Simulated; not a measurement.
A series of calculations on Na2Au

Part 1: Relaxation

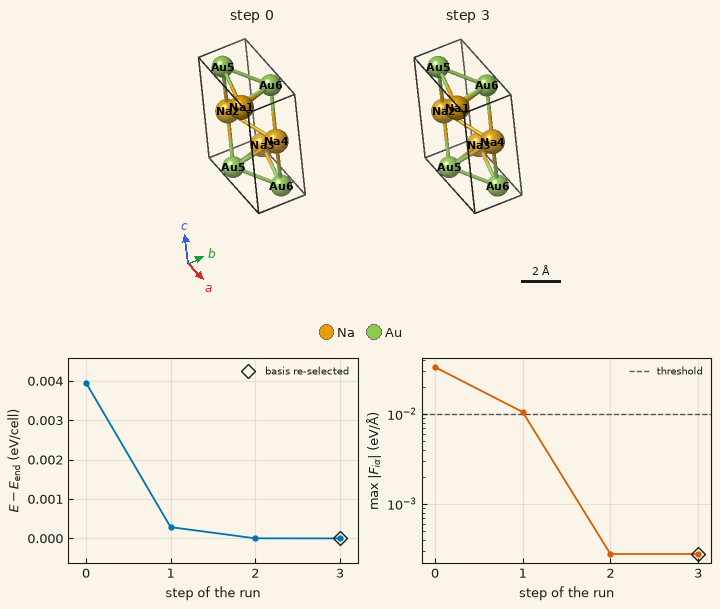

First and last geometry of a relaxation of a crystal of Na2Au (set up in I4/mcm), with the history of the run. A ball-and-stick model of the cell of the calculation, seen slightly off an axis.

Case: volume × 0.94, shape and atoms relaxed.

All numbers below come from DFT PBEsol, scalar-relativistic, plane waves, PAW. Set-up: plane-wave cutoff 420 eV; k-point mesh 8 × 8 × 8; occupations gaussian; smearing width 0.1 eV; no spin polarisation; cell relaxed at fixed volume; force threshold 0.01 eV/Å; at most 30 steps.

### Did the run converge, and what did it change?

It converged. After 2 accepted moves (3 points after the start) the energy has fallen by 4.0 meV per cell of the calculation. The largest force component goes from 0.033 to 0.00028 eV/Å. The pressure goes from 2.05 to 1.82 GPa. The SCF was repeated once at an unchanged geometry on a basis and grid sized afresh for the cell, which shifted the energy by less than 0.05 meV per cell of the calculation at most. The largest moves relative to the cell, 0.023 Å, are those of Na1, Na2, Na3 and Na4. Na1 goes along [−1 −1 −2]. Au stays in place. The drawn cell changes at constant volume: a = b = c 5.729 → 5.723 Å (−0.1 %), α 103.2° → 103.4°, β 103.2° → 103.4°, γ 123.0° → 122.5°. Among the contacts that change: Na1–Na3 3.447 → 3.390 Å, Na1–Na3 (another image) 3.161 → 3.197 Å, Au5–Au6 2.733 → 2.751 Å. The space group stays I4/mcm (No. 140). The run took 31 s on 2 threads of Arm Neoverse V2 (shared host), peak memory 0.57 GiB.

Part 2: Relaxation

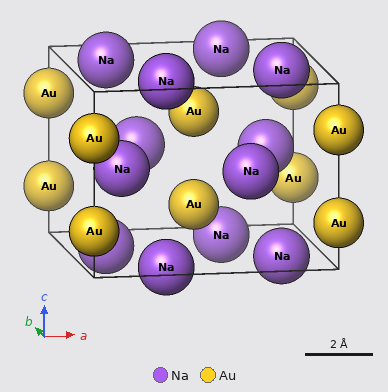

Starting structure of crystalline Na$_{2}$Au (set up in I4/mcm). Style: spheres-only. Shown: the conventional cell (2 times the calculation's cell), slightly off an axis. Lengths and directions refer to the drawn axes.

Case: volume × 1.06, shape and atoms relaxed.

Method: DFT PBEsol, scalar-relativistic, plane waves, PAW.

Input file:
```yaml
crystal:
  lattice:
    - [-3.7173737793, 3.7173737793, 2.8266296076]
    - [3.7173737793, -3.7173737793, 2.8266296076]
    - [3.7173737793, 3.7173737793, -2.8266296076]
  atoms:
    - { symbol: Na, position: [0.6730190784, 0.1730190784, 0.8460381568] }
    - { symbol: Na, position: [0.1730190784, 0.3269809216, 0.5] }
    - { symbol: Na, position: [0.3269809216, 0.8269809216, 0.1539618432] }
    - { symbol: Na, position: [0.8269809216, 0.6730190784, 0.5] }
    - { symbol: Au, position: [0.25, 0.25, 0.0] }
    - { symbol: Au, position: [0.75, 0.75, 0.0] }
basis:
  ecutwfc: 420
kpoints:
  mp_grid: { grid: [8, 8, 8] }
hamiltonian:
  xc: pbesol
scf:
  occupations: { method: gaussian, width: 0.1 }
output:
  forces: true
  stress: true
  eigenvalues: true
relax:
  adjacent_minimum: "off"
  f_tol: 0.01
  max_steps: 30
  cell: { stress_tol: 0.1, fix: [volume] }
```

Command:
```bash
dft run input.yaml --threads 2 --pin off --max-ram 5120MiB --backend cpu --events-out ev --progress --plain --runs-dir out
```

**What does the optimiser find from here?**

After 2 accepted moves (3 points after the start) the energy has fallen by 0.5 meV per atom. The largest force component goes from 0.026 to 0.00052 eV/Å. Pressure: −1.48 GPa at the start and −1.34 GPa at the end. The SCF was repeated once at an unchanged geometry on a basis and grid sized afresh for the cell, which shifted the energy by less than 0.05 meV per atom at most. The largest moves relative to the cell, 0.022 Å, are those of Na1, Na2, Na3 and Na4. Na4 goes along [1 −1 0]. Au stays in place. The drawn cell changes at constant volume: a = b 7.435 → 7.457 Å (+0.3 %), c 5.653 → 5.619 Å (−0.6 %). Near-neighbour distances that change, for instance: Na1–Na3 3.257 → 3.223 Å, Au5–Au6 2.827 → 2.810 Å. The space group stays I4/mcm (No. 140). The run took 33 s on 2 threads of Arm Neoverse V2 (shared host), peak memory 0.6 GiB.

Step by step:

```json
{"step": "0", "E − E(0), meV/atom": "0.00", "largest force component, eV/Å": "0.0258", "pressure, GPa": "-1.48", "note": ""}
{"step": "1", "E − E(0), meV/atom": "-0.37", "largest force component, eV/Å": "0.0124", "pressure, GPa": "-1.41", "note": ""}
{"step": "2", "E − E(0), meV/atom": "-0.46", "largest force component, eV/Å": "0.0005", "pressure, GPa": "-1.34", "note": ""}
{"step": "3", "E − E(0), meV/atom": "-0.46", "largest force component, eV/Å": "0.0005", "pressure, GPa": "-1.34", "note": "same geometry, new basis"}
```

Part 3: A change

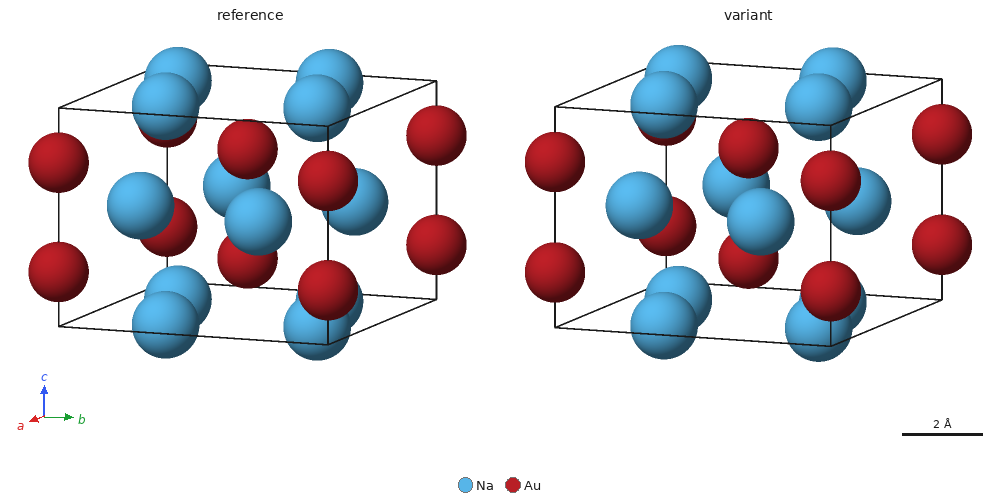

Left: solid Na2Au (set up in I4/mcm). Right: the same structure after one change, at the same scale. The picture is a spheres-only view of the conventional cell (2 times the calculation's cell), seen slightly off an axis. Lengths and directions refer to the drawn axes.

Theory: DFT PBEsol, scalar-relativistic, plane waves, PAW. Settings: plane-wave cutoff 420 eV; k-point mesh 8 × 8 × 8; occupations gaussian; smearing width 0.1 eV; no spin polarisation.

What was changed?

Answer. The volume is changed by +6.0 %. The cell's shape and the atoms are relaxed at that volume.

And its effect?

Answer. The volume changes by +6.0 %, with a = b 7.281 → 7.457 Å (+2.4 %), c 5.561 → 5.619 Å (+1.1 %). The largest moves relative to the cell, 0.031 Å, are those of Na atoms. Au stays in place. Among the bonded contacts that change: Au–Na 3.033 → 3.090 Å, Au–Au 2.780 → 2.810 Å, Na–Na 3.209 → 3.223 Å. The space group stays I4/mcm (No. 140). The energy rises by 6.6 meV per atom. Pressure: 0.0 GPa before, −1.3 GPa after.
